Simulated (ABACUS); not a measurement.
## A series of single points on NaHg$_{2}$

System: NaHg$_{2}$ (P6/mmm, 3 atoms in the cell).
Method: Kohn-Sham DFT of a periodic cell, PBE, PseudoDojo NC SR 0.4.1 PBE standard, no spin polarisation (ABACUS 3.10.1).

The 7 runs differ only in the geometry, by an even scaling of the cell at fixed fractional positions. The structure derives from an entry of the Crystallography Open Database.

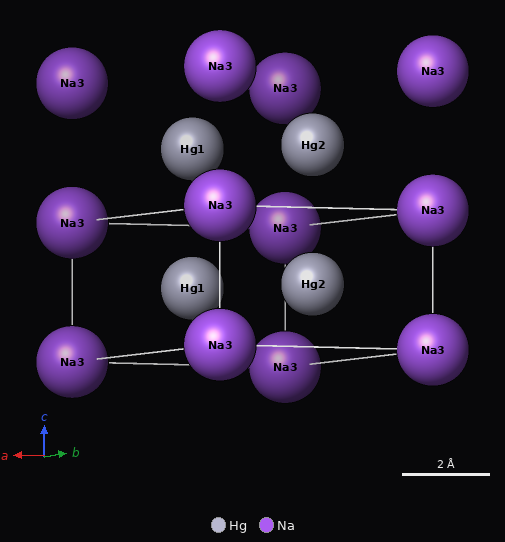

Figure 1. The structure of run 4 (spheres-only view of the cell of the calculation, repeated 1 × 1 × 2, seen at an oblique angle; atoms are numbered from 1 in the order of the input).

## The input of run 4
```
INPUT_PARAMETERS
suffix              NaHg2
calculation         scf
basis_type          pw
pseudo_dir          ./
symmetry            1
dft_functional      pbe
ecutwfc             89
pseudo_rcut         10
nspin               1
nbands              30
ks_solver           dav
smearing_method     fd
smearing_sigma      0.00367493
scf_thr             1e-08
scf_nmax            100
mixing_type         broyden
mixing_beta         0.7
cal_force           1
cal_stress          1
kpar                4
```

## File STRU of run 4
```
ATOMIC_SPECIES
Hg 200.5920 Hg.upf
Na 22.9898 Na.upf

LATTICE_CONSTANT
1.8897261246

LATTICE_VECTORS
5.0290000000 0.0000000000 0.0000000000
-2.5145000000 4.3552417556 0.0000000000
0.0000000000 0.0000000000 3.2304000000

ATOMIC_POSITIONS
Direct

Hg
0.0
2
0.6666666667 0.3333333333 0.5000000000 1 1 1
0.3333333333 0.6666666667 0.5000000000 1 1 1

Na
0.0
1
0.0000000000 0.0000000000 0.0000000000 1 1 1
```

## File KPT of run 4
```
K_POINTS
0
Gamma
6 6 8 0 0 0
```

Command:
```bash
OMP_NUM_THREADS=1 mpirun -np 4 abacus > log
```

Run 5 differs from it as follows:
```diff
-5.0290000000 0.0000000000 0.0000000000
--2.5145000000 4.3552417556 0.0000000000
-0.0000000000 0.0000000000 3.2304000000
+5.0623056064 0.0000000000 0.0000000000
+-2.5311528032 4.3840852568 0.0000000000
+0.0000000000 0.0000000000 3.2517940010
```

## Results, with one run withheld

| run | volume per atom (Å³) | free energy per atom, from the lowest run given (meV) | pressure (GPa) |
| --- | --- | --- | --- |
| 1 | 22.170 | 48.68 | 5.39 |
| 2 | 22.641 | 34.45 | 4.31 |
| 3 | 23.113 | 23.18 | 3.37 |
| 4 | 23.585 | 14.44 | 2.58 |
| 5 | 24.056 | ? | ? |
| 6 | 24.528 | 3.13 | 1.32 |
| 7 | 25.000 | 0.00 | 0.81 |

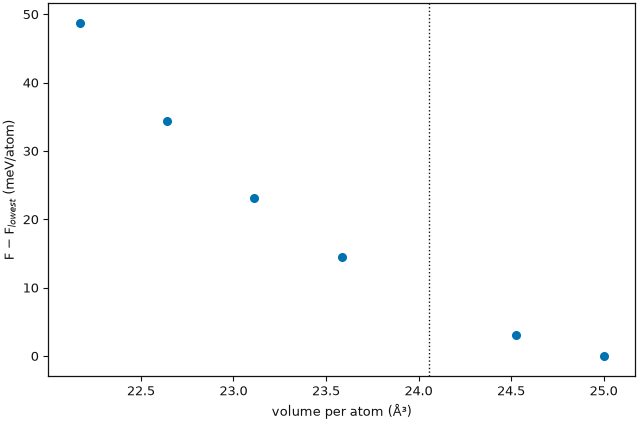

Figure 2. Free energy per atom of the runs given; the dotted line marks run 5.

Fit the runs given and predict run 5.

A cubic polynomial in V^(−2/3) (the Birch–Murnaghan form), fitted to the 6 runs given, misses them by at most 0.01 meV per atom. With x = V^(−2/3) − 0.12199 Å⁻², it reads F = 16.347 + 4978.4 x + 3.6999e+05 x² + 5.2918e+06 x³ (meV per atom). At run 5 it gives 7.87 meV per atom, and the run itself gives 7.86. The slope of the fit gives a pressure −dF/dV of 1.90 GPa there, and the run prints 1.90 GPa. The fit has no minimum inside this range.

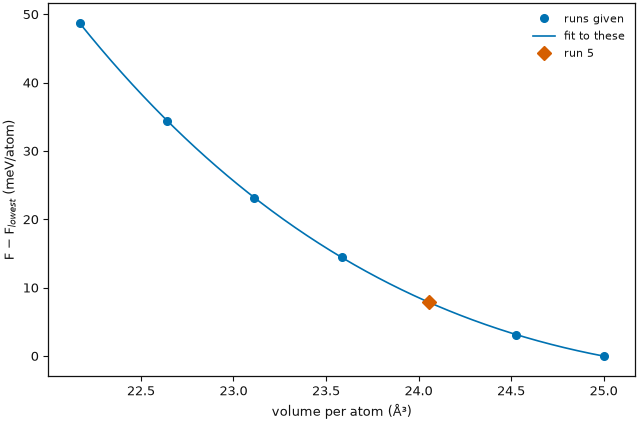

Figure 3. The fit and the withheld run.

## Some lines of the output (run 5)
```
[...]
                          Volume (Bohr^3) = 487.02
                             Volume (A^3) = 72.1689
 E_Fermi        0.8290073364         11.2792234591
 E_Fermi        0.8119769878         11.0475136783
 E_Fermi        0.8156626894         11.0976602213
 E_Fermi        0.8145259009         11.0821934212
 E_Fermi        0.8145199585         11.0821125708
 E_KS(sigma->0) -757.9608514512      -10312.5864406674
 E_Fermi        0.8145088255         11.0819610977
 final etot is -10312.58979 eV
 EFERMI = 11.081961098 eV
 TOTAL-PRESSURE: 19.027437 KBAR
 !FINAL_ETOT_IS -10312.5897897929899045 eV
```

Notes: Spin–orbit coupling is left out, which matters for Hg.

Time and hardware: 7 timed runs behind this (PBE equation of state; inputs of 3 atoms) took 34 to 37 s of wall time each (median 37 s), on 4 MPI ranks of Intel Xeon Platinum 8259CL (Skylake/Cascade Lake). The hosts were shared with other jobs, which can slow a run.
